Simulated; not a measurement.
Consider InSb.

```yaml
crystal:
  lattice:
    - [3.25809, -3.25809, 0.00000]
    - [3.25809, 3.25809, 0.00000]
    - [0.00000, 0.00000, 5.77138]
  atoms:
    - { symbol: In, position: [0.00000, 0.00000, 0.00000] }
    - { symbol: In, position: [0.50000, 0.50000, 0.50000] }
    - { symbol: Sb, position: [0.50000, 0.50000, 0.00000] }
    - { symbol: Sb, position: [0.00000, 0.00000, 0.50000] }
```

Space group I4/mmm; a cell that goes back to a database of computed crystals (as listed there, or changed since), not necessarily the ambient phase; PAW files of the earlier set (soft_1).

Level of theory: DFT PBE, scalar-relativistic, plane waves, PAW.

### What will maps of the valence pseudo-density and electron localisation function show?

In–Sb (2.89 Å): ρ at the midpoint is about 0.3 e/Å³; the ELF is about 0.50 at the midpoint.
In–Sb (3.26 Å): ρ at the midpoint is about 0.17 e/Å³; the ELF is about 0.45 at the midpoint: no localised pair shows between them.

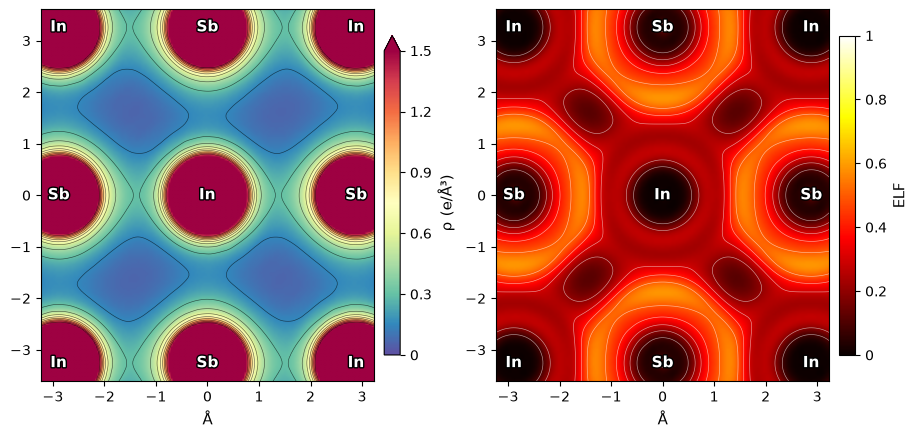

Computed valence pseudo-density and electron localisation function on the (110) plane of the conventional cell, in this order. 

The density is the valence pseudo-density of a PAW calculation; it isn't the true density close to the nuclei.

The PBE single point behind this (2 atoms in its input) needed 35 s of wall time on one thread of Arm Neoverse N1, with a peak memory of 0.47 GiB. Command: `dft run input.yaml --threads 1 --pin off --max-ram 2048MiB --backend cpu --events-out ev --progress --plain --runs-dir out`. The host was shared, and the program was a development build.
